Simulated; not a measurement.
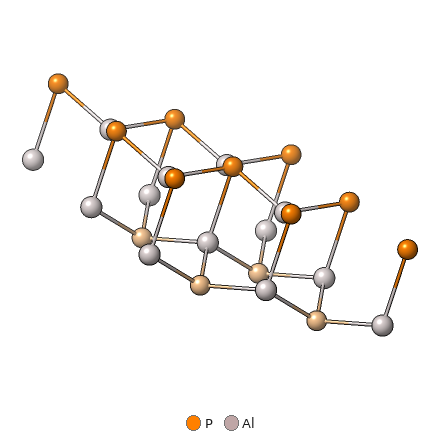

The system is Mg on an AlP(111) slab cut from the F-43m phase, its upper half relaxed before the scan (16 atoms of substrate and one adsorbate in a 2 × 2 cell); the picture shows it without the atoms that are moved over the map. Mg is moved over the surface cell; relaxed at each place: the height of the adsorbate's atoms; substrate rigid; the origin of the map has the adsorbate above P9. Places are given modulo a cell vector. The map is drawn in real space over the plane of the surface. The scan uses a 6 × 6 grid; 10 points were computed and 26 follow by symmetry. Places are given in fractions of the 1 × 1 surface cell. All energies are given in meV relative to the lowest grid point. Method: DFT PBE, scalar-relativistic, plane waves, PAW. Settings: cutoff 420 eV, k-mesh 6×6×1, gaussian smearing 0.05 eV, no spin polarisation.

Range: position of Mg17 along the first surface vector from 0.000 to 0.833; position of Mg17 along the second surface vector from 0.000 to 0.833.

Predict the map.

Answer. The lowest grid point is at a threefold hollow, (4/6, 2/6) of the cell vectors. The highest grid point, the top site over a surface P atom, (0/6, 0/6) of the cell vectors, lies 290 meV above the lowest. On the interpolated surface the easiest way out of the lowest well to its copy in the next cell or period passes a barrier of about 192 meV. At the lowest point the adsorbate has 3 P at 2.85 Å as nearest neighbours, at the highest 1 P at 3.38 Å. Its relaxed height above the top atom is 1.75 Å at the lowest and 3.38 Å at the highest point.

```tsv
second ↓, first →	0/6	1/6	2/6	3/6	4/6	5/6
5/6	278	254	203	203	254	278
4/6	228	203	192	203	228	239
3/6	171	203	203	171	133	133
2/6	228	254	228	133	0	133
1/6	278	278	239	133	133	239
0/6	290	278	228	171	228	278
```

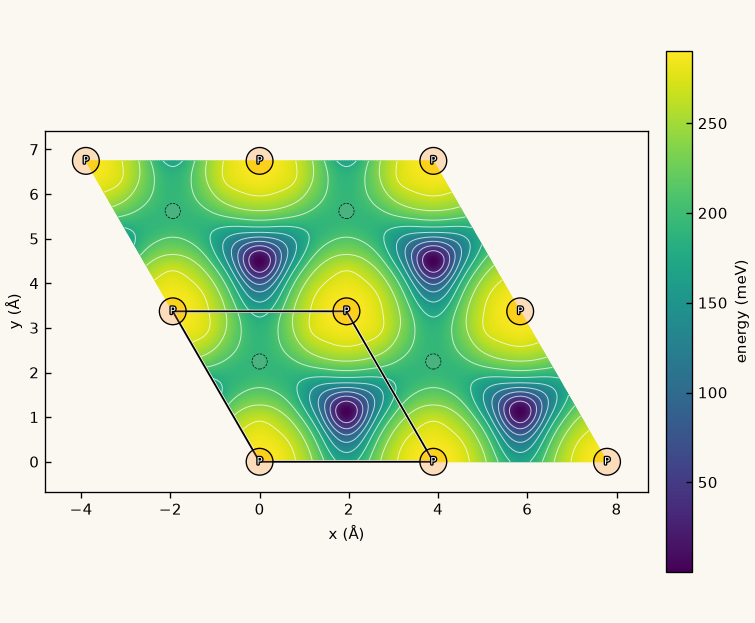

The picture shows a smooth colour map with a few white contour lines, labelled circles for the atoms of the top layer and small ones for the second layer, the outline of one cell of the 2 × 2 shown. Between grid points the surface is interpolated.

Time for the 10 points that were run: 45 min on 1 thread of Arm Neoverse V1 (shared host).

PAW datasets: the set soft_1.
